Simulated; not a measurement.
Single-point calculation of TaRu (part 1 of 2)

The run: single-point calculation of TaRu (interface cell, 24 atoms in the cell). Method and program: DFT PBE, scalar-relativistic, plane waves, PAW, no spin polarisation.

The structure derives from an entry of the Crystallography Open Database. It belongs to a series of runs on one base structure; here: antiphase boundary on (2 1 1), species swapped, relaxed, on a denser mesh. Figures and captions count atoms from 1; the log counts them from 0 in places.

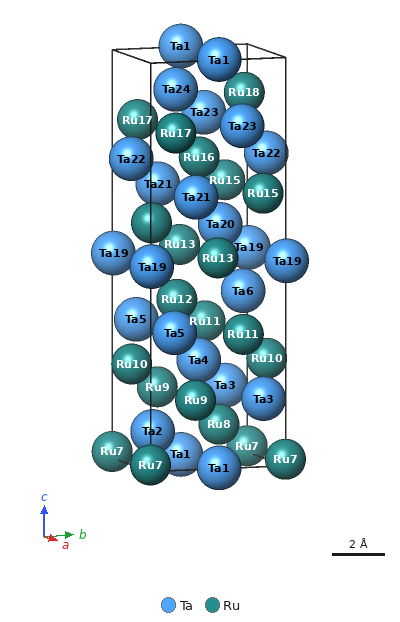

The structure (spheres-only view of the cell of the calculation, seen slightly off an axis; atoms are numbered from 1 in the order of the input).

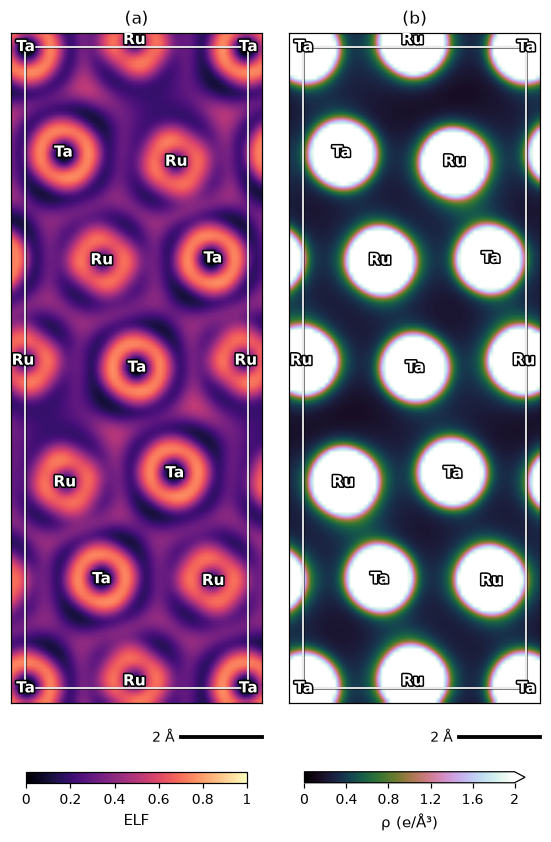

(a) electron localisation function; (b) valence charge density (pseudo) on the (100) plane of the calculation cell. Atoms in the plane: Ta and Ru. Ta–Ru (2.55 Å): the density is about 0.54 e/Å³ at the midpoint; the ELF is about 0.35 at the midpoint; no localised pair between them. Ta–Ta (2.77 Å): ρ is about 0.34 e/Å³ halfway; the ELF is about 0.30 at the midpoint; no localised pair between them. Ru–Ru (3.05 Å): ρ is about 0.27 e/Å³ halfway; the ELF is about 0.35 at the midpoint (no shared electron pair). Ta–Ru (2.65 Å): the density is about 0.45 e/Å³ at the midpoint; the ELF is about 0.35 at the midpoint; no shared electron pair. Ta–Ru (2.70 Å): ρ at the midpoint is about 0.39 e/Å³; the ELF is about 0.30 at the midpoint; no shared electron pair. Away from the nuclei the density in this plane falls to 0.16 e/Å³ at its lowest. The ELF has a maximum of about 0.50 in the space between the atoms. The strong features right at Ta and Ru lie inside the PAW spheres (semicore, d or f shells) and say nothing about bonding. In a PAW calculation such maps are meaningful between the atoms, not at the nuclei.

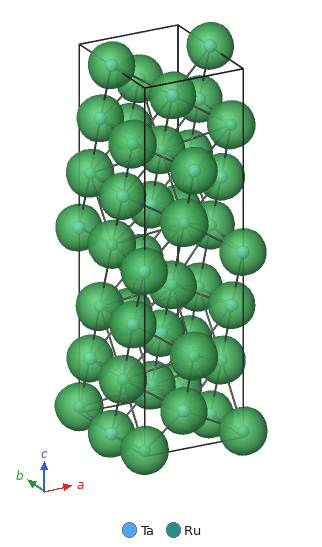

Isosurface of the valence electron density at 0.8 e/Å³ (green), seen at an oblique angle. Sticks mark near contacts. The outline is the calculation cell. At this value the density breaks into separate islands; it holds about 70 % of the electrons treated as valence (semicore included). It is pinched off along the Ta–Ru (2.55 Å), Ta–Ta (2.77 Å), Ru–Ru (3.03 Å) and Ta–Ru (2.61 Å) contacts. On the grid the lowest density along these lines, outside the cores, is 0.53 e/Å³ (Ta–Ru, 2.55 Å), 0.34 e/Å³ (Ta–Ta, 2.77 Å), 0.21 e/Å³ (Ru–Ru, 3.03 Å) and 0.47 e/Å³ (Ta–Ru, 2.61 Å).

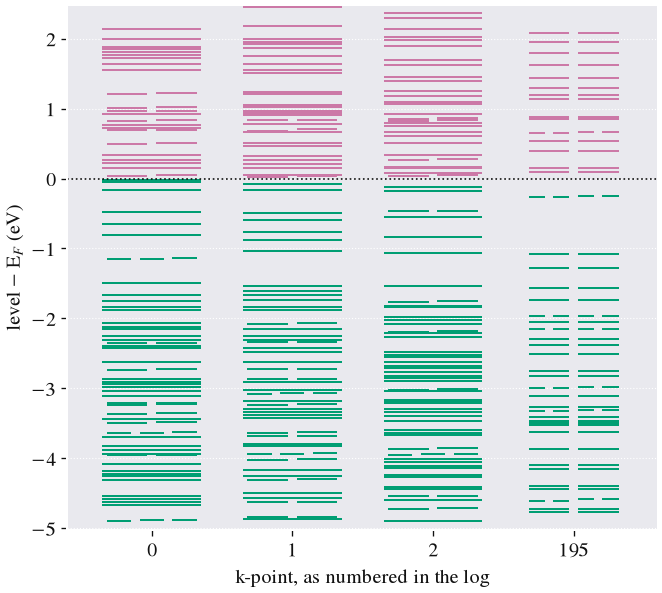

Kohn–Sham levels near the Fermi level (dotted) at the few k-points that the log prints; levels within 0.02 eV of each other stand side by side. The system is metallic on the full mesh.

The input and output of the run follow.

**Input**
```yaml
crystal:
  lattice:
    - [4.4882421071, 0.0, 0.0]
    - [0.0, 5.4969515022, 0.0]
    - [0.0, 0.0, 15.8250316556]
  atoms:
    - { symbol: Ta, position: [0.0, 0.5068388742, 0.0018686122] }
    - { symbol: Ta, position: [0.5, 0.156487909, 0.0793960596] }
    - { symbol: Ta, position: [0.0, 0.8359145481, 0.1669606488] }
    - { symbol: Ta, position: [0.5, 0.4974187852, 0.2497060179] }
    - { symbol: Ta, position: [0.0, 0.1768454243, 0.3372706071] }
    - { symbol: Ta, position: [0.5, 0.8264944592, 0.4147980544] }
    - { symbol: Ru, position: [0.0, -0.0018600551, 0.0161364656] }
    - { symbol: Ru, position: [0.5, 0.647415161, 0.0903360505] }
    - { symbol: Ru, position: [0.0, 0.3322328682, 0.1698231863] }
    - { symbol: Ru, position: [0.5, 0.0011004651, 0.2468434804] }
    - { symbol: Ru, position: [0.0, 0.6859181723, 0.3263306162] }
    - { symbol: Ru, position: [0.5, 0.3351933884, 0.4005302011] }
    - { symbol: Ru, position: [0.0, 0.4981399449, 0.5161364656] }
    - { symbol: Ru, position: [0.5, 0.147415161, 0.5903360505] }
    - { symbol: Ru, position: [0.0, 0.8322328682, 0.6698231863] }
    - { symbol: Ru, position: [0.5, 0.5011004651, 0.7468434804] }
    - { symbol: Ru, position: [0.0, 0.1859181723, 0.8263306162] }
    - { symbol: Ru, position: [0.5, 0.8351933884, 0.9005302011] }
    - { symbol: Ta, position: [0.0, 1.0068388742, 0.5018686122] }
    - { symbol: Ta, position: [0.5, 0.656487909, 0.5793960596] }
    - { symbol: Ta, position: [0.0, 0.3359145481, 0.6669606488] }
    - { symbol: Ta, position: [0.5, -0.0025812148, 0.7497060179] }
    - { symbol: Ta, position: [0.0, 0.6768454243, 0.8372706071] }
    - { symbol: Ta, position: [0.5, 0.3264944592, 0.9147980544] }
basis:
  ecutwfc: 420
kpoints:
  mp_grid: { grid: [12, 9, 6] }
hamiltonian:
  xc: pbe
scf:
  occupations: { method: gaussian, width: 0.1 }
output:
  forces: true
  stress: true
  eigenvalues: true
  write_density: true
  write_potential: true
  elf: true
  volumetric_format: npy
```

Command:
```bash
dft run input.yaml --threads 4 --pin off --max-ram 11264MiB --backend cpu --events-out ev --progress --plain --runs-dir out
```

**The program's output**
```
Engine: dft, x86_64-unknown-linux-gnu
Pseudopotentials: kind: paw
Pseudopotential: Ta, paw, valence charge 13, recommended cutoff 420 eV (normal), Ta.paw
Pseudopotential: Ru, paw, valence charge 16, recommended cutoff 420 eV (normal), Ru.paw
Functional definition: PBE
  parameter kappa = 0.804
  parameter beta = 0.06672455060314922
  exchange = pbe_x(kappa = kappa, mu = beta*pi^2/3)
  correlation = pbe_c(beta = beta)
Crystal: 24 atoms, lattice volume = 390.430 Å³
Basis set: ecut = 420 eV, 7629 PW (Γ), exchange–correlation on 60×80×216 points (8 copies of the dense FFT grid, shifted against one another)
Bands: 209, of which v1, the nominal top of the filled ones, is band 174 counted from 1 (173 counted from 0)
Symmetry: 8 space group operations
Space group: P21/m (ITA 11), of the structure as read, at distance tolerance 7.3e-5 Å
k-points: 196 of 648
Non-local potential: Ta, projectors of the file, l = 0: 3, l = 1: 2, l = 2: 2, l = 3: 1
Non-local potential: Ru, projectors of the file, l = 0: 3, l = 1: 2, l = 2: 2, l = 3: 1
PAW form: soft (Blöchl's): semilocal exchange-correlation on the pseudo side does not see the compensation charge
PAW one-centre angular grid: Ta, 590 points (default); XC on 64 Gauss nodes
PAW one-centre angular grid: Ru, 590 points (default); XC on 64 Gauss nodes
Initial density: superposition of atomic densities (neutral atoms: chi_scale 0, normalization atom), corrected by the library's trained network
Initial wavefunctions: pseudopotential atomic-orbital guess
Functional: x = pbe(κ = 0.804, μ = 0.2195149727645171), c = pbe(β = 0.06672455060314922)
SCF iter   1: F=—  HF=-189737.454562 eV  |F-HF|=—  |Δ(HF+E_count)|=         —  Δρ=7.62e-3  dr2=1.28e-1  ethr=1.77e-3  ⟨swp⟩=4.6  Hψ=131947  notcnv=0
preconditioner: auto → Kerker (q_TF=auto, 2.676 Å⁻¹)  [metal: Δε(μ)=0.000 eV  Ē_g=4.524 eV  σ=0.100 eV  W_gap=0.00  n_scr=110 (ndim 8)  ℏωp=23.5 eV  f_vac=0.000  D(μ)=19.82/eV (n_scr^D=186)]
SCF iter   2: F=—  HF=-189737.442830 eV  |F-HF|=—  |Δ(HF+E_count)|=   1.17e-2  Δρ=3.91e-3  dr2=3.66e-2  ethr=3.67e-5  ⟨swp⟩=2.0  Hψ=51772  notcnv=0  defer=2
SCF iter   3: F=—  HF=-189737.435343 eV  |F-HF|=—  |Δ(HF+E_count)|=   7.49e-3  Δρ=5.61e-4  dr2=1.68e-3  ethr=1.05e-5  ⟨swp⟩=2.0  Hψ=51490  notcnv=0  defer=2
SCF iter   4: F=—  HF=-189737.435057 eV  |F-HF|=—  |Δ(HF+E_count)|=   2.86e-4  Δρ=1.00e-4  dr2=5.31e-5  ethr=4.82e-7  ⟨swp⟩=2.1  Hψ=70812  notcnv=0  defer=2
SCF iter   5: F=—  HF=-189737.434877 eV  |F-HF|=—  |Δ(HF+E_count)|=   1.80e-4  Δρ=3.56e-5  dr2=9.22e-6  ethr=1.53e-8  ⟨swp⟩=2.0  Hψ=65537  notcnv=0  defer=2
SCF iter   6: F=—  HF=-189737.434876 eV  |F-HF|=—  |Δ(HF+E_count)|=   1.06e-6  Δρ=1.27e-5  dr2=1.02e-6  ethr=2.65e-9  ⟨swp⟩=2.0  Hψ=50003  notcnv=0  defer=2
SCF iter   7: F=-189737.434875 eV  HF=-189737.434876 eV  |F-HF|=5.10e-8  |Δ(HF+E_count)|=   9.32e-8  Δρ=3.17e-6  dr2=6.79e-8  ethr=2.87e-11  ⟨swp⟩=11.2  Hψ=293565  notcnv=0
SCF 1 converged in 7 iterations: F = -189737.434875 eV  dr2 = 6.79e-8
  greatest PAW one-centre occupation: 0.999 electrons in one spin orbital (limit 2), on the Ta atom at site 23 (counted from 0), in its partial waves of l = 0
SCF converged after 7 iterations
Free energy (F): -189737.434875 eV
Harris-Foulkes:  -189737.434876 eV  (|F-HF|=5.10e-8)
Internal energy: -189737.333680 eV  (E = F + TS)
E sigma→0 (E₀):  -189737.384278 eV
Entropy (-TS):   -0.101195 eV (-4.216 meV/atom)
Fermi energy:    20.689340 eV
--- Per-component energies (eV) ---
  E_band       = -2299.081555
  E_kinetic    = 10554.025289
  E_local      = -23976.393449  (includes V_loc(G=0)·N_el)
  E_nonlocal   = 4291.618724
  E_hartree    = 8083.002806
  E_xc         = -4906.442133
  E_vxc        = -5316.411553  (∫ρ·V_xc dr)
  E_paw        = -142289.436858  (= ΣΔE_a)
  E_vpaw       = -4017.924183  (= ΣTr[D̂ρ^β])
  E_aug_tail   = -0.000323  (compensation charges beyond the density's cutoff)
  E_ewald      = -41493.707736
  E_smearing   = -0.101195  (= −TS)
  E_closure    = 0.000000  (closes the sum)
  Σ components = -189737.434875   (vs F -189737.434875, Δ=0.00e0)
--- Forces (eV/Å), atoms counted from 1 ---
  atom   1  Ta     0.00000000    -0.00890666    -0.01140396
  atom   2  Ta    -0.00000000     0.00718981    -0.00231649
  atom   3  Ta     0.00000000     0.00380089    -0.00426204
  atom   4  Ta     0.00000000    -0.00380089     0.00426204
  atom   5  Ta     0.00000000    -0.00718981     0.00231649
  atom   6  Ta     0.00000000     0.00890666     0.01140396
  atom   7  Ru    -0.00000000    -0.00378039     0.00888066
  atom   8  Ru     0.00000000     0.00254305    -0.00918526
  atom   9  Ru     0.00000000     0.00643084     0.00978514
  atom  10  Ru     0.00000000    -0.00643084    -0.00978514
  atom  11  Ru     0.00000000    -0.00254305     0.00918526
  atom  12  Ru    -0.00000000     0.00378039    -0.00888066
  atom  13  Ru    -0.00000000    -0.00378039     0.00888066
  atom  14  Ru     0.00000000     0.00254305    -0.00918526
  atom  15  Ru     0.00000000     0.00643084     0.00978514
  atom  16  Ru     0.00000000    -0.00643084    -0.00978514
  atom  17  Ru     0.00000000    -0.00254305     0.00918526
  atom  18  Ru    -0.00000000     0.00378039    -0.00888066
  atom  19  Ta     0.00000000    -0.00890666    -0.01140396
  atom  20  Ta    -0.00000000     0.00718981    -0.00231649
  atom  21  Ta     0.00000000     0.00380089    -0.00426204
  atom  22  Ta     0.00000000    -0.00380089     0.00426204
  atom  23  Ta     0.00000000    -0.00718981     0.00231649
  atom  24  Ta     0.00000000     0.00890666     0.01140396
  max |Σ_I F_I| component: 5.20e-18 eV/Å
--- Stress (GPa, compression-positive) ---
       -0.853563       0.000000       0.000000
        0.000000      -1.583097      -0.815016
        0.000000      -0.815015       0.026671
  P = ⅓ Tr σ = -0.8033 GPa (-8.033 kbar)
--- Band table (eV; the first three rows and the last of 196) ---
```

Run time: the PBE single point behind this (24 atoms in its input) took 5.2 min of wall time on 4 threads of Intel Xeon Platinum 8259CL (Skylake/Cascade Lake), with a peak memory of 9.1 GiB. The host was shared, and the program was a development build.
